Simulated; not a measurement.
**Geometry relaxation, with input and output: SrMoO₃ (part 1 of 2)**

SrMoO₃ (Pm-3m, 5 atoms in the cell), computed with DFT PBEsol, scalar-relativistic, plane waves, PAW, spin-polarised.

The structure was made by swapping elements on the sites of another compound; it need not be a known phase. It belongs to a series of runs on one base structure; here: V -> Mo on all its sites, cell and atoms relaxed. Figures and captions count atoms from 1; the log counts them from 0 in places.

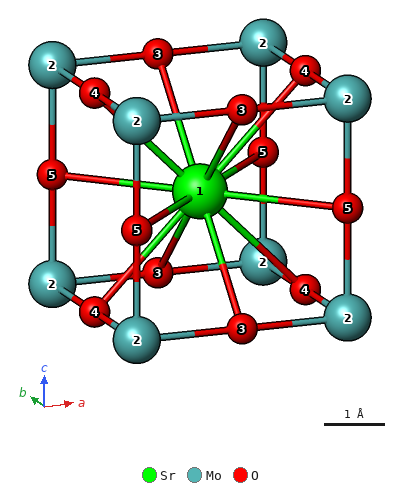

*The structure as given in the input (ball-and-stick view of the cell of the calculation, seen slightly off an axis; atoms are numbered from 1 in the order of the input). An atom can appear more than once, as a periodic image.*

Input
```yaml
crystal:
  lattice:
    - [3.8148629508, 0.0, 0.0]
    - [0.0, 3.8148629508, 0.0]
    - [0.0, 0.0, 3.8148629508]
  atoms:
    - { symbol: Sr, position: [0.5, 0.5, 0.5] }
    - { symbol: Mo, position: [0.0, 0.0, 0.0], spin: 0.21 }
    - { symbol: O, position: [0.5, 0.0, 0.0] }
    - { symbol: O, position: [0.0, 0.5, 0.0] }
    - { symbol: O, position: [0.0, 0.0, 0.5] }
basis:
  ecutwfc: 420
kpoints:
  mp_grid: { grid: [6, 6, 6] }
hamiltonian:
  xc: pbesol
scf:
  occupations: { method: gaussian, width: 0.1 }
output:
  forces: true
  stress: true
  eigenvalues: true
  populations: true
magnetization:
  spin_polarized: true
relax:
  adjacent_minimum: "off"
  f_tol: 0.05
  max_steps: 60
  cell: { stress_tol: 0.5 }
```

Hardware: 1 thread of Arm Neoverse V1, 24 GiB of memory available, shared host.

Launched with:
```bash
dft run input.yaml --threads 1 --pin off --max-ram 2560MiB --backend cpu --events-out ev --progress --plain --runs-dir out
```

What the program printed
```
Engine: dft, aarch64-unknown-linux-gnu
Pseudopotentials: kind: paw
Pseudopotential: Sr, paw, valence charge 10, recommended cutoff 420 eV (normal), Sr.paw
Pseudopotential: Mo, paw, valence charge 14, recommended cutoff 420 eV (normal), Mo.paw
Pseudopotential: O, paw, valence charge 6, recommended cutoff 420 eV (normal), O.paw
Functional definition: PBEsol
  exchange = pbesol_x
  correlation = pbesol_c
Crystal: 5 atoms, lattice volume = 55.518 Å³
Basis set: ecut = 420 eV, 1045 PW (Γ), exchange–correlation on 54×54×54 points (8 copies of the dense FFT grid, shifted against one another)
Bands: 27, of which v1, the nominal top of the filled ones, is band 21 counted from 1 (20 counted from 0)
Symmetry: 48 space group operations
Space group: Pm-3m (ITA 221), of the structure as read, at distance tolerance 3.8e-5 Å
Magnetic group: BNS 221.92 (UNI 1594), of the structure as read, at distance tolerance 3.8e-5 Å
k-points: 20 of 216
Non-local potential: Sr, projectors of the file, l = 0: 3, l = 1: 2, l = 2: 2
Non-local potential: Mo, projectors of the file, l = 0: 3, l = 1: 2, l = 2: 2, l = 3: 1
Non-local potential: O, projectors of the file, l = 0: 2, l = 1: 2, l = 2: 1
PAW form: soft (Blöchl's): semilocal exchange-correlation on the pseudo side does not see the compensation charge
PAW frozen core: Sr, regenerated for the run's functional, and the local potential with it (the file was generated under x = pbe(κ = 0.804, μ = 0.2195149727645171), c = pbe(β = 0.06672455060314922))
PAW frozen core: Mo, regenerated for the run's functional, and the local potential with it (the file was generated under x = pbe(κ = 0.804, μ = 0.2195149727645171), c = pbe(β = 0.06672455060314922))
PAW frozen core: O, regenerated for the run's functional, and the local potential with it (the file was generated under x = pbe(κ = 0.804, μ = 0.2195149727645171), c = pbe(β = 0.06672455060314922))
PAW one-centre angular grid: Sr, 110 points (default); XC on 64 Gauss nodes
PAW one-centre angular grid: Mo, 590 points (default); XC on 64 Gauss nodes
PAW one-centre angular grid: O, 110 points (default); XC on 64 Gauss nodes
Initial density: superposition of atomic densities (chi_scale 0.1, normalization cell, long waves kept (reshape's long-wave potential 0.00 eV rms))
Starting moments: Σ|m| = 0.21 μB on 1 of 5 sites
Initial wavefunctions: pseudopotential atomic-orbital guess
Functional: x = pbesol(κ = 0.804, μ = 0.12345679012345678), c = pbesol(β = 0.046)
SCF iter   1: F=—  HF=-10078.621159 eV  |F-HF|=—  |Δ(HF+E_count)|=         —  Δρ=4.07e-2 (↑4.07e-2 ↓3.95e-2)  dr2=5.60e0  dr2_m=1.26e-3  M=0.204 μB ∫|m|=0.205 μB  β_m=0.30  ethr=3.10e-3  ⟨swp⟩=6.5  Hψ=5556  notcnv=0
Mixer restart at iter 1: flushing history
preconditioner: auto → Kerker (q_TF=auto, 2.604 Å⁻¹)  [metal: Δε(μ)=0.042 eV  Ē_g=14.337 eV  σ=0.100 eV  W_gap=0.22  n_scr=18 (ndim 8)  ℏωp=28.2 eV  f_vac=0.000  D(μ)=3.69/eV (n_scr^D=32)]
spin=Collinear: Kerker preconditioning applied to the charge; magnetization (m = ρ↑ − ρ↓) channel mixes plain (no charge-response kernel on spin).
SCF iter   2: F=—  HF=-10077.626516 eV  |F-HF|=—  |Δ(HF+E_count)|=   9.95e-1  Δρ=2.84e-2 (↑2.84e-2 ↓2.83e-2)  dr2=2.89e0  dr2_m=7.75e-4  M=0.222 μB ∫|m|=0.223 μB  β_m=0.62  ethr=3.10e-3  ⟨swp⟩=2.1  Hψ=1655  notcnv=0  defer=38
SCF iter   3: F=—  HF=-10076.495654 eV  |F-HF|=—  |Δ(HF+E_count)|=    1.13e0  Δρ=6.14e-3 (↑6.14e-3 ↓6.00e-3)  dr2=1.21e-1  dr2_m=2.42e-4  M=0.252 μB ∫|m|=0.253 μB  β_m=0.71  ethr=3.10e-3  ⟨swp⟩=3.5  Hψ=2622  notcnv=0  defer=35
SCF iter   4: F=—  HF=-10076.511349 eV  |F-HF|=—  |Δ(HF+E_count)|=         —  Δρ=4.33e-3 (↑4.33e-3 ↓3.28e-3)  dr2=2.40e-2  dr2_m=2.57e-3  M=0.354 μB ∫|m|=0.355 μB  β_m=0.71  ethr=2.89e-4  ⟨swp⟩=2.8  Hψ=2136  notcnv=0  defer=30
Mixer restart at iter 4: flushing history
SCF iter   5: F=—  HF=-10076.516597 eV  |F-HF|=—  |Δ(HF+E_count)|=   5.25e-3  Δρ=2.53e-3 (↑2.53e-3 ↓1.88e-3)  dr2=4.99e-3  dr2_m=1.14e-3  M=0.391 μB ∫|m|=0.391 μB  β_m=0.86  ethr=5.72e-5  ⟨swp⟩=2.1  Hψ=1586  notcnv=0  defer=29
SCF iter   6: F=—  HF=-10076.516517 eV  |F-HF|=—  |Δ(HF+E_count)|=   7.97e-5  Δρ=1.15e-3 (↑1.12e-3 ↓1.15e-3)  dr2=1.77e-3  dr2_m=2.55e-4  M=0.428 μB ∫|m|=0.429 μB  β_m=0.84  ethr=1.19e-5  ⟨swp⟩=2.6  Hψ=1847  notcnv=0  defer=29
SCF iter   7: F=—  HF=-10076.516239 eV  |F-HF|=—  |Δ(HF+E_count)|=   2.78e-4  Δρ=1.92e-4 (↑1.54e-4 ↓1.92e-4)  dr2=6.99e-5  dr2_m=1.96e-6  M=0.443 μB ∫|m|=0.444 μB  β_m=0.91  ethr=4.22e-6  ⟨swp⟩=2.2  Hψ=1716  notcnv=0  defer=29
SCF iter   8: F=—  HF=-10076.516500 eV  |F-HF|=—  |Δ(HF+E_count)|=   2.60e-4  Δρ=4.44e-5 (↑3.42e-5 ↓4.44e-5)  dr2=3.76e-6  dr2_m=1.65e-7  M=0.445 μB ∫|m|=0.446 μB  β_m=0.95  ethr=1.66e-7  ⟨swp⟩=2.1  Hψ=1832  notcnv=0  defer=29
SCF iter   9: F=—  HF=-10076.516499 eV  |F-HF|=—  |Δ(HF+E_count)|=   3.85e-7  Δρ=1.11e-5 (↑8.90e-6 ↓1.11e-5)  dr2=4.81e-8  dr2_m=3.88e-8  M=0.446 μB ∫|m|=0.447 μB  β_m=0.95  ethr=8.94e-9  ⟨swp⟩=2.0  Hψ=1721  notcnv=0  defer=29
SCF iter  10: F=—  HF=-10076.516499 eV  |F-HF|=—  |Δ(HF+E_count)|=   8.43e-8  Δρ=3.55e-6 (↑3.49e-6 ↓3.55e-6)  dr2=6.57e-9  dr2_m=5.24e-9  M=0.445 μB ∫|m|=0.447 μB  β_m=0.97  ethr=1.14e-10  ⟨swp⟩=2.0  Hψ=1917  notcnv=0  defer=29
SCF iter  11: F=—  HF=-10076.516499 eV  |F-HF|=—  |Δ(HF+E_count)|=  4.95e-10  Δρ=6.48e-7 (↑6.48e-7 ↓5.57e-7)  dr2=4.01e-10  dr2_m=5.51e-11  M=0.445 μB ∫|m|=0.446 μB  β_m=0.96  ethr=1.56e-11  ⟨swp⟩=2.5  Hψ=1922  notcnv=0  defer=29
SCF iter  12: F=-10076.516499 eV  HF=-10076.516499 eV  |F-HF|=7.28e-12  |Δ(HF+E_count)|=  1.82e-11  Δρ=1.78e-7 (↑1.78e-7 ↓1.33e-7)  dr2=3.22e-11  dr2_m=7.05e-12  M=0.445 μB ∫|m|=0.446 μB  ethr=1.00e-12  ⟨swp⟩=5.8  Hψ=3691  notcnv=0
SCF 1 converged in 12 iterations: F = -10076.516499 eV  dr2 = 3.22e-11
  greatest PAW one-centre occupation: 0.999 electrons in one spin orbital (limit 2), on the Mo atom at site 1 (counted from 0), in its partial waves of l = 0
relax step   1: F+E_penalty+E_count = -10076.51649944 eV  Δ(F+E_penalty+E_count) = +0.000e0 eV  max|allowed force component| = 1.686e-29 eV/Å  Δτ_max = 0.0000 Å  P = +27.081 GPa  Ω = 55.518 Å³  (12 SCF iters, dr2 threshold 1.00e-7 eV, accepted)
Crystal: 5 atoms, lattice volume = 61.767 Å³
Basis set: ecut = 420 eV, 1213 PW (Γ), exchange–correlation on 54×54×54 points (8 copies of the dense FFT grid, shifted against one another)
Initial density: handed on by an earlier stage of this run
Starting moments: Σ|m| = 0.21 μB on 1 of 5 sites; this step starts from the density that it was given
Initial wavefunctions: those handed on with the density
iter 1 solved again at ethr=4.00e-4 eV; its pass at ethr=3.10e-3 eV (dr2=1.68e-1 eV) is discarded
SCF iter   1: F=—  HF=-10076.968316 eV  |F-HF|=—  |Δ(HF+E_count)|=         —  Δρ=9.38e-3 (↑9.38e-3 ↓9.28e-3)  dr2=1.73e-1  dr2_m=4.23e-4  M=0.482 μB ∫|m|=0.483 μB  β_m=0.30  ethr=4.00e-4  ⟨swp⟩=1.2  Hψ=6010  notcnv=0
preconditioner: auto → Kerker (q_TF=auto, 2.558 Å⁻¹)  [metal: Δε(μ)=0.038 eV  Ē_g=13.324 eV  σ=0.100 eV  W_gap=0.21  n_scr=18 (ndim 8)  ℏωp=26.7 eV  f_vac=0.005  D(μ)=3.24/eV (n_scr^D=26)]
spin=Collinear: Kerker preconditioning applied to the charge; magnetization (m = ρ↑ − ρ↓) channel mixes plain (no charge-response kernel on spin).
SCF iter   2: F=—  HF=-10076.926418 eV  |F-HF|=—  |Δ(HF+E_count)|=   4.19e-2  Δρ=4.22e-3 (↑4.21e-3 ↓4.22e-3)  dr2=3.31e-2  dr2_m=1.98e-4  M=0.479 μB ∫|m|=0.481 μB  β_m=0.40  ethr=4.00e-4  ⟨swp⟩=2.3  Hψ=1667  notcnv=0
SCF iter   3: F=—  HF=-10076.934968 eV  |F-HF|=—  |Δ(HF+E_count)|=   8.55e-3  Δρ=1.83e-3 (↑1.61e-3 ↓1.83e-3)  dr2=4.98e-3  dr2_m=4.04e-5  M=0.477 μB ∫|m|=0.479 μB  β_m=0.70  ethr=7.88e-5  ⟨swp⟩=2.2  Hψ=1547  notcnv=0
SCF iter   4: F=—  HF=-10076.950632 eV  |F-HF|=—  |Δ(HF+E_count)|=   1.57e-2  Δρ=3.92e-4 (↑3.54e-4 ↓3.92e-4)  dr2=4.17e-4  dr2_m=1.02e-6  M=0.476 μB ∫|m|=0.478 μB  β_m=0.85  ethr=1.19e-5  ⟨swp⟩=2.0  Hψ=1988  notcnv=0
SCF iter   5: F=—  HF=-10076.950693 eV  |F-HF|=—  |Δ(HF+E_count)|=   6.11e-5  Δρ=1.00e-4 (↑1.00e-4 ↓9.79e-5)  dr2=2.46e-5  dr2_m=1.25e-8  M=0.477 μB ∫|m|=0.478 μB  β_m=0.93  ethr=9.92e-7  ⟨swp⟩=2.1  Hψ=1600  notcnv=0
SCF iter   6: F=—  HF=-10076.950703 eV  |F-HF|=—  |Δ(HF+E_count)|=   1.06e-5  Δρ=4.51e-5 (↑4.05e-5 ↓4.51e-5)  dr2=4.73e-6  dr2_m=5.02e-9  M=0.477 μB ∫|m|=0.479 μB  β_m=0.96  ethr=5.85e-8  ⟨swp⟩=2.5  Hψ=1682  notcnv=0
SCF iter   7: F=—  HF=-10076.950704 eV  |F-HF|=—  |Δ(HF+E_count)|=   1.04e-6  Δρ=4.04e-6 (↑4.00e-6 ↓4.04e-6)  dr2=3.48e-8  dr2_m=5.68e-11  M=0.477 μB ∫|m|=0.479 μB  β_m=0.98  ethr=1.13e-8  ⟨swp⟩=2.1  Hψ=1687  notcnv=0
SCF iter   8: F=-10076.950704 eV  HF=-10076.950704 eV  |F-HF|=1.78e-9  |Δ(HF+E_count)|=   3.91e-8  Δρ=8.64e-7 (↑8.55e-7 ↓8.64e-7)  dr2=1.79e-9  dr2_m=3.02e-12  M=0.477 μB ∫|m|=0.479 μB  ethr=8.28e-11  ⟨swp⟩=2.7  Hψ=3623  notcnv=0
SCF 2 converged in 8 iterations: F = -10076.950704 eV  dr2 = 1.79e-9
relax step   2: F+E_penalty+E_count = -10076.95070445 eV  Δ(F+E_penalty+E_count) = -4.342e-1 eV  max|allowed force component| = 1.204e-29 eV/Å  Δτ_max = 0.0000 Å  P = -1.130 GPa  Ω = 61.767 Å³  energy of the carried Pulay correction = -2.489e-2 eV  (8 SCF iters, dr2 threshold 5.00e-7 eV, accepted)
Crystal: 5 atoms, lattice volume = 61.490 Å³
iter 1 solved again at ethr=9.32e-7 eV; its pass at ethr=3.10e-3 eV (dr2=3.91e-4 eV) is discarded
SCF iter   1: F=—  HF=-10076.952876 eV  |F-HF|=—  |Δ(HF+E_count)|=         —  Δρ=3.94e-4 (↑3.94e-4 ↓3.88e-4)  dr2=3.37e-4  dr2_m=5.59e-7  M=0.476 μB ∫|m|=0.477 μB  β_m=0.65  ethr=9.32e-7  ⟨swp⟩=2.2  Hψ=5420  notcnv=0
preconditioner: auto → Kerker (q_TF=auto, 2.396 Å⁻¹)  [metal: Δε(μ)=0.050 eV  Ē_g=13.490 eV  σ=0.100 eV  W_gap=0.27  n_scr=18 (ndim 8)  ℏωp=26.8 eV  f_vac=0.001  D(μ)=3.18/eV (n_scr^D=26)]
spin=Collinear: Kerker preconditioning applied to the charge; magnetization (m = ρ↑ − ρ↓) channel mixes plain (no charge-response kernel on spin).
SCF iter   2: F=—  HF=-10076.952727 eV  |F-HF|=—  |Δ(HF+E_count)|=   1.49e-4  Δρ=1.57e-4 (↑1.55e-4 ↓1.57e-4)  dr2=4.39e-5  dr2_m=3.69e-8  M=0.476 μB ∫|m|=0.478 μB  β_m=0.42  ethr=8.04e-7  ⟨swp⟩=2.0  Hψ=1724  notcnv=0
SCF iter   3: F=—  HF=-10076.952776 eV  |F-HF|=—  |Δ(HF+E_count)|=   4.92e-5  Δρ=7.43e-5 (↑6.92e-5 ↓7.43e-5)  dr2=1.19e-5  dr2_m=2.21e-8  M=0.476 μB ∫|m|=0.478 μB  β_m=0.71  ethr=1.04e-7  ⟨swp⟩=2.0  Hψ=1448  notcnv=0
SCF iter   4: F=—  HF=-10076.952853 eV  |F-HF|=—  |Δ(HF+E_count)|=   7.67e-5  Δρ=3.93e-5 (↑3.31e-5 ↓3.93e-5)  dr2=4.61e-6  dr2_m=7.89e-9  M=0.476 μB ∫|m|=0.478 μB  β_m=0.86  ethr=2.83e-8  ⟨swp⟩=2.3  Hψ=1893  notcnv=0
SCF iter   5: F=—  HF=-10076.952868 eV  |F-HF|=—  |Δ(HF+E_count)|=   1.45e-5  Δρ=1.40e-5 (↑1.13e-5 ↓1.40e-5)  dr2=6.23e-7  dr2_m=1.53e-9  M=0.476 μB ∫|m|=0.478 μB  β_m=0.93  ethr=1.10e-8  ⟨swp⟩=2.0  Hψ=1863  notcnv=0
SCF iter   6: F=—  HF=-10076.952868 eV  |F-HF|=—  |Δ(HF+E_count)|=   8.10e-7  Δρ=2.15e-6 (↑2.03e-6 ↓2.15e-6)  dr2=1.32e-8  dr2_m=1.44e-11  M=0.476 μB ∫|m|=0.478 μB  β_m=0.96  ethr=1.48e-9  ⟨swp⟩=2.0  Hψ=1890  notcnv=0
SCF iter   7: F=-10076.952868 eV  HF=-10076.952868 eV  |F-HF|=9.28e-10  |Δ(HF+E_count)|=   1.06e-8  Δρ=8.05e-7 (↑8.05e-7 ↓8.05e-7)  dr2=2.55e-9  dr2_m=3.44e-13  M=0.476 μB ∫|m|=0.478 μB  ethr=3.13e-11  ⟨swp⟩=1.1  Hψ=3002  notcnv=0
SCF 3 converged in 7 iterations: F = -10076.952868 eV  dr2 = 2.55e-9
relax step   3: F+E_penalty+E_count = -10076.95286833 eV  Δ(F+E_penalty+E_count) = -2.164e-3 eV  max|allowed force component| = 2.079e-30 eV/Å  Δτ_max = 0.0000 Å  P = -0.159 GPa  Ω = 61.490 Å³  energy of the carried Pulay correction = -2.384e-2 eV  (7 SCF iters, dr2 threshold 5.00e-7 eV, accepted)
Initial wavefunctions: pseudopotential atomic-orbital guess (no wavefunctions were taken with the density)
iter 1 solved again at ethr=2.81e-6 eV; its pass at ethr=3.10e-3 eV (dr2=1.18e-3 eV) is discarded
SCF iter   1: F=—  HF=-10076.994901 eV  |F-HF|=—  |Δ(HF+E_count)|=         —  Δρ=6.21e-4 (↑6.21e-4 ↓6.09e-4)  dr2=1.46e-4  dr2_m=9.44e-8  M=0.476 μB ∫|m|=0.478 μB  β_m=0.65  ethr=2.81e-6  ⟨swp⟩=3.0  Hψ=7753  notcnv=0
preconditioner: auto → Kerker (q_TF=auto, 2.396 Å⁻¹)  [metal: Δε(μ)=0.049 eV  Ē_g=13.483 eV  σ=0.100 eV  W_gap=0.27  n_scr=18 (ndim 8)  ℏωp=26.8 eV  f_vac=0.001  D(μ)=3.18/eV (n_scr^D=26)]
spin=Collinear: Kerker preconditioning applied to the charge; magnetization (m = ρ↑ − ρ↓) channel mixes plain (no charge-response kernel on spin).
SCF iter   2: F=—  HF=-10076.995071 eV  |F-HF|=—  |Δ(HF+E_count)|=   1.70e-4  Δρ=2.22e-4 (↑2.22e-4 ↓2.19e-4)  dr2=3.58e-5  dr2_m=1.64e-8  M=0.476 μB ∫|m|=0.478 μB  β_m=0.51  ethr=3.48e-7  ⟨swp⟩=2.0  Hψ=1717  notcnv=0
SCF iter   3: F=—  HF=-10076.995084 eV  |F-HF|=—  |Δ(HF+E_count)|=   1.23e-5  Δρ=1.19e-4 (↑1.19e-4 ↓1.17e-4)  dr2=6.15e-6  dr2_m=3.50e-9  M=0.476 μB ∫|m|=0.478 μB  β_m=0.71  ethr=8.53e-8  ⟨swp⟩=2.1  Hψ=1364  notcnv=0
SCF iter   4: F=—  HF=-10076.995092 eV  |F-HF|=—  |Δ(HF+E_count)|=   8.62e-6  Δρ=4.07e-5 (↑4.07e-5 ↓4.00e-5)  dr2=6.39e-7  dr2_m=4.33e-10  M=0.476 μB ∫|m|=0.478 μB  β_m=0.77  ethr=1.46e-8  ⟨swp⟩=2.5  Hψ=1415  notcnv=0
SCF iter   5: F=—  HF=-10076.995093 eV  |F-HF|=—  |Δ(HF+E_count)|=   1.18e-6  Δρ=7.51e-6 (↑7.51e-6 ↓7.38e-6)  dr2=2.33e-8  dr2_m=1.75e-11  M=0.476 μB ∫|m|=0.478 μB  β_m=0.88  ethr=1.52e-9  ⟨swp⟩=2.2  Hψ=1445  notcnv=0
SCF iter   6: F=—  HF=-10076.995093 eV  |F-HF|=—  |Δ(HF+E_count)|=   3.41e-7  Δρ=8.73e-7 (↑8.73e-7 ↓8.66e-7)  dr2=1.20e-9  dr2_m=6.80e-13  M=0.476 μB ∫|m|=0.478 μB  β_m=0.94  ethr=5.54e-11  ⟨swp⟩=2.0  Hψ=1725  notcnv=0
SCF iter   7: F=-10076.995093 eV  HF=-10076.995093 eV  |F-HF|=9.13e-10  |Δ(HF+E_count)|=  6.46e-10  Δρ=5.99e-7 (↑5.28e-7 ↓5.99e-7)  dr2=1.02e-9  dr2_m=1.05e-12  M=0.476 μB ∫|m|=0.478 μB  ethr=2.86e-12  ⟨swp⟩=2.0  Hψ=3540  notcnv=0
SCF 4 converged in 7 iterations: F = -10076.995093 eV  dr2 = 1.02e-9
relax step   4: F+E_penalty+E_count = -10076.99509315 eV  Δ(F+E_penalty+E_count) = -4.222e-2 eV  max|allowed force component| = 3.037e-30 eV/Å  Δτ_max = 0.0000 Å  P = +0.888 GPa  Ω = 61.490 Å³  stress off target by 8.88e-1 GPa  SCF on the basis re-selected at this cell (its energy is not comparable with the rows above)  (7 SCF iters)
basis re-selected at this cell: Δ(F+E_penalty+E_count) = -4.222e-2 eV, ΔP = +1.047 GPa vs the last step (what re-selecting the basis moved, of the pressure what is left beyond the Pulay correction that the steps carried, after the strain that the cell walked since its last selection, with what the two solves' SCF thresholds leave and, on support functions, any second-order correction that the steps lacked; it is no measure of the basis error at this ecutwfc). This SCF's stress stands 8.88e-1 GPa from its target on what of the cell is left free (relax.cell.stress_tol is 5.00e-1 GPa) and its largest allowed force component is 3.04e-30 eV/Å (relax.f_tol is 5.00e-2 eV/Å): not within both, so this SCF does not close the relaxation
Crystal: 5 atoms, lattice volume = 61.742 Å³
iter 1 solved again at ethr=7.62e-7 eV; its pass at ethr=3.10e-3 eV (dr2=3.20e-4 eV) is discarded
```

Cost: the PBEsol cell relaxation behind this (5 atoms in its input) took 28 s on one thread of Arm Neoverse V1. The machine was shared, so the time is rough. The program was a development build.
